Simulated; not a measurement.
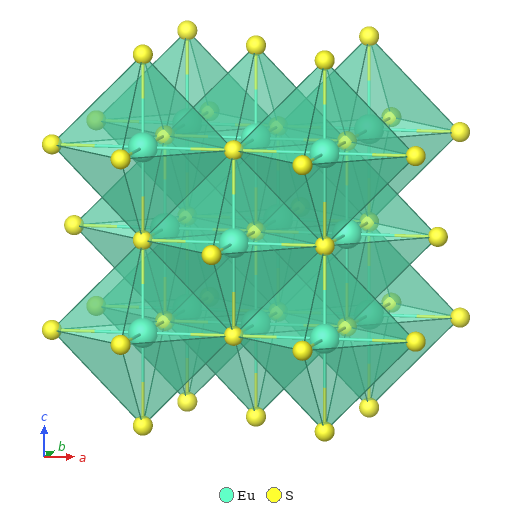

System: EuS, space group Fm-3m (No. 225). The picture shows the conventional cell.

The given structure:
```xyz
2
Lattice="0.0000 2.9785 2.9785 2.9785 0.0000 2.9785 2.9785 2.9785 0.0000" Properties=species:S:1:pos:R:3 pbc="T T T"
Eu    0.0000    0.0000    0.0000
S     2.9785    2.9785    2.9785
```

Method: all-electron LAPW DFT, collinear spins; energies at scaled volumes of the given cell, shape and fractions fixed, counted from the fit's minimum, third-order Birch-Murnaghan fit. Level: PBE, collinear spin.

```
         setting                                   value
          k mesh                                   8×8×8
     occupations                             Fermi–Dirac
  smearing width                                 0.05 eV
      potentials  all electron LAPW, scalar relativistic
program settings              basis error eV/atom 0.0005
```

What does the calculation give for the energy and pressure against volume? The volume takes the values 24.84, 25.37, 25.90, 26.42, 26.95, 27.48, 28.01 Å³/atom.

A third-order Birch–Murnaghan fit gives V0 = 25.08 Å³/atom, B0 = 51.3 GPa and B′ = 4.3. The energy rises from 0.39 meV/atom at volume 24.84 Å³/atom to 44.96 meV/atom at 28.01 Å³/atom. The pressure falls from 0.52 GPa at volume 24.84 Å³/atom to −4.47 GPa at 28.01 Å³/atom, and changes sign near 25.09 Å³/atom.

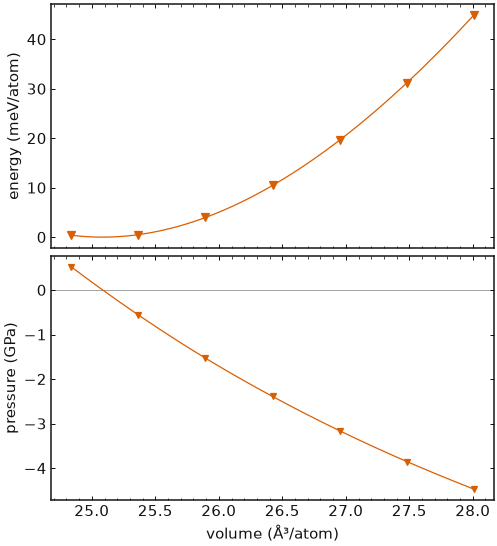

Cost: the PBE equation of state behind this (2 atoms in its input) took 1.9 min of wall time on 2 threads of Intel Xeon Platinum 8488C (Sapphire Rapids). The host was shared, so the time is rough. The program was a development build.
